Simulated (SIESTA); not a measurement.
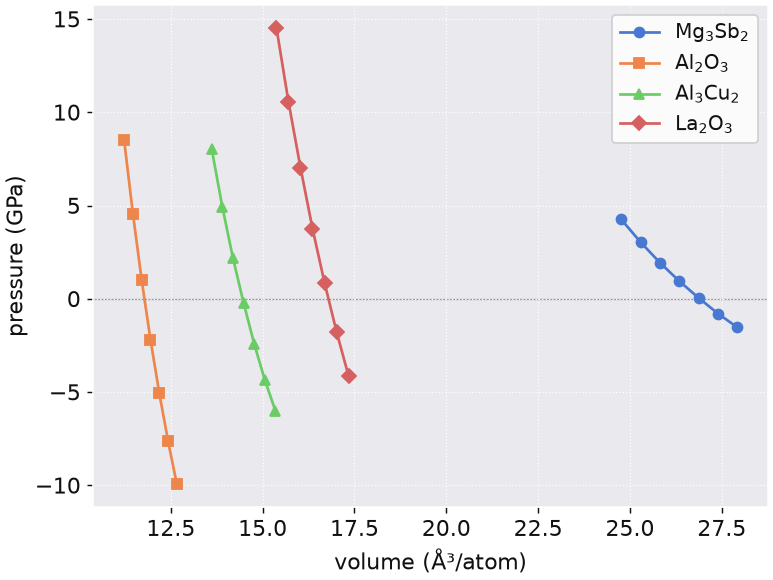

The plot gives the computed pressure against volume, with one curve for each compound, for Al₂O₃, Al₃Cu₂, La₂O₃ and Mg₃Sb₂ (all in space group P-3m1 (No. 164)).

Method: DFT in numerical atomic orbitals with pseudopotentials, no spin polarisation; energies at scaled volumes of the given cell, shape and fractions fixed, counted from the fit's minimum, third-order Birch-Murnaghan fit (SIESTA 5.4.2). Level: PBEsol.

- occupations: Fermi–Dirac
- smearing width: 0.05 eV
- potentials: PseudoDojo 0.4 standard, converted to PSML, two zetas on semicore shells

Settings that differ: Mg3Sb2: k mesh 5×5×3; Al2O3: k mesh 8×8×3; Al3Cu2: k mesh 8×8×6; La2O3: k mesh 6×6×4.

Give the values behind the plot as a table.

Mg₃Sb₂:
| volume (Å³/atom) | pressure (GPa) |
| --- | --- |
| 24.76 | 4.26 |
| 25.29 | 3.04 |
| 25.82 | 1.94 |
| 26.34 | 0.95 |
| 26.87 | 0.05 |
| 27.40 | −0.79 |
| 27.92 | −1.53 |

Al₂O₃:
| volume (Å³/atom) | pressure (GPa) |
| --- | --- |
| 11.23 | 8.51 |
| 11.47 | 4.56 |
| 11.71 | 1.00 |
| 11.95 | −2.18 |
| 12.18 | −5.04 |
| 12.42 | −7.61 |
| 12.66 | −9.93 |

Al₃Cu₂:
| volume (Å³/atom) | pressure (GPa) |
| --- | --- |
| 13.61 | 8.05 |
| 13.90 | 4.95 |
| 14.19 | 2.20 |
| 14.48 | −0.21 |
| 14.77 | −2.41 |
| 15.06 | −4.35 |
| 15.35 | −6.01 |

La₂O₃:
| volume (Å³/atom) | pressure (GPa) |
| --- | --- |
| 15.38 | 14.53 |
| 15.70 | 10.57 |
| 16.03 | 7.04 |
| 16.36 | 3.77 |
| 16.68 | 0.87 |
| 17.01 | −1.76 |
| 17.34 | −4.13 |

Caveats: mulliken charges of long orbitals; short basis over semicore shells (Al3Cu2); the atomic fractions, and in a volume scan the shape, are frozen while scaling, which makes layered, chain and framework solids too stiff.

Run times: 4 timed runs behind this (PBEsol equation of state; inputs of 5 atoms) took 7.7 to 31 min of wall time each, on one thread of Arm Neoverse V1 or Arm Neoverse V2. The hosts were shared with other jobs.
